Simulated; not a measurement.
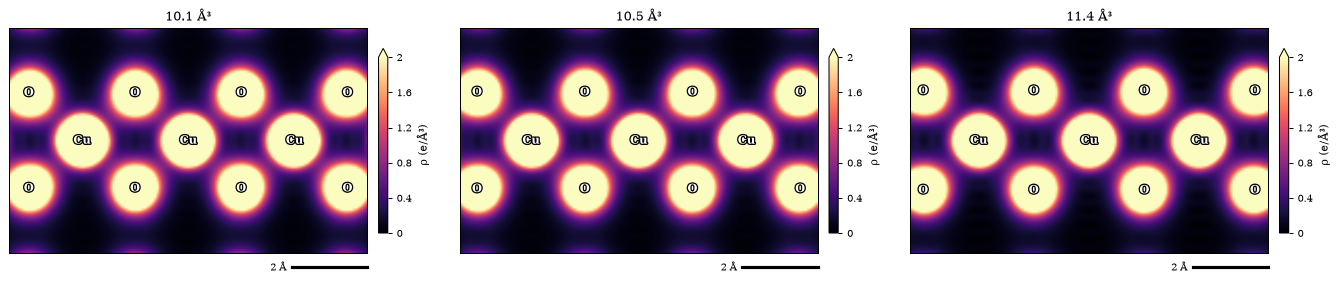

CuO. The valence pseudo-density of cells scaled evenly to different volumes (given per atom above each panel), on the (010) plane of each (indices in the axes of the cell below), at one length scale and on one colour scale.

A structure from a database of computed crystals, not necessarily the ambient phase.

Method: Kohn-Sham DFT of a periodic cell, r2SCAN, built-in PAW.

The largest cell:

```cif
data_structure
_symmetry_space_group_name_H-M 'P 1'
_symmetry_Int_Tables_number 1
_cell_length_a 2.9360
_cell_length_b 2.9360
_cell_length_c 5.2779
_cell_angle_alpha 89.807
_cell_angle_beta 89.806
_cell_angle_gamma 89.223
_cell_volume 45.49
loop_
_atom_site_label
_atom_site_type_symbol
_atom_site_fract_x
_atom_site_fract_y
_atom_site_fract_z
_atom_site_occupancy
Cu1 Cu 0.00000 0.50000 0.00000 1
Cu2 Cu 0.50000 0.00000 0.50000 1
O1 O 0.99842 0.00167 0.74989 1
O2 O 0.00158 0.99833 0.25011 1
```

| volume (Å³/atom) | Cu–O contact in the plane (Å) | ρ at its midpoint (e/Å³) | pressure (GPa) | 
| --- | --- | --- | --- |
| 10.09 | 1.896 | 0.734 | 11.6 | 
| 10.51 | 1.922 | 0.687 | 2.9 | 
| 11.16 | 1.961 | ? | ? | 
| 11.37 | 1.973 | 0.608 | −9.5 | 

What values belong in the row with question marks?

Over the known rows ln ρ falls by 2.44 per Å of Cu–O distance (a least-squares line), which gives 0.626 e/Å³ at 1.961 Å; the calculation gives 0.626 e/Å³. For the pressure, a straight line in volume between the neighbouring rows gives −6.5 GPa; the calculation gives −6.9, lower because pressure rises ever faster on compression.

Cost: 4 timed runs behind this (r2SCAN single point; inputs of 4 atoms) took 16 to 17 s of wall time each, on 2 threads of Arm Neoverse V2. Launch command: `dft run input.yaml --threads 2 --pin off --max-ram 5632MiB --backend cpu --events-out ev --progress --plain --runs-dir out`. The hosts were shared, and the program was a development build.
